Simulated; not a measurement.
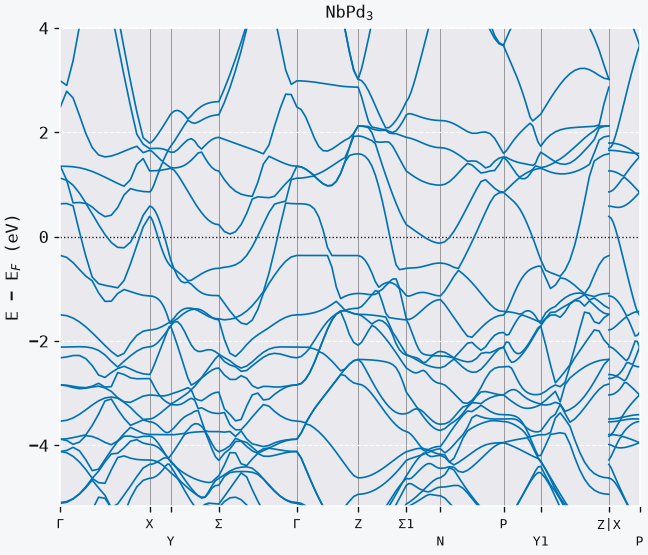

What does this figure show?

Band structure of NbPd$_{3}$, space group I4/mmm, 4 atoms in the primitive cell (a = 3.870 Å, c = 7.960 Å (tetragonal axes)). Computed with an electronic-structure code: PBEsol, built-in PAW, no spin polarisation, no spin-orbit coupling, 10×10×10 k mesh, 420 eV cutoff, Fermi-Dirac smearing of 0.05 eV. Energies are counted from the Fermi level.

A metal: 3 bands cross the Fermi level along this path. Bands cross the Fermi level on Γ–X, X–Y, Σ–Γ, Γ–Z, Z–Σ1, Σ1–N, N–P, P–Y1, Y1–Z and X–P, and not on Y–Σ. At N the nearest levels lie 0.12 eV below and 0.99 eV above the Fermi level.

The PAW data sets were made with another functional. In reduced coordinates of the cell that was run, X is (0, 0, 0.5), Y is (−0.118, 0.118, 0.5), Σ is (−0.309, 0.309, 0.309), Z is (0.5, 0.5, −0.5), Σ1 is (0.309, 0.691, −0.309), N is (0, 0.5, 0), P is (0.25, 0.25, 0.25) and Y1 is (0.5, 0.5, −0.118).

Time and hardware: the PBEsol band structure behind this (4 atoms in its input) took 14 s of wall time on 2 threads of Intel Xeon Platinum 8259CL (Skylake/Cascade Lake), with a peak memory of 0.63 GiB. The host was shared, and the program was a development build.
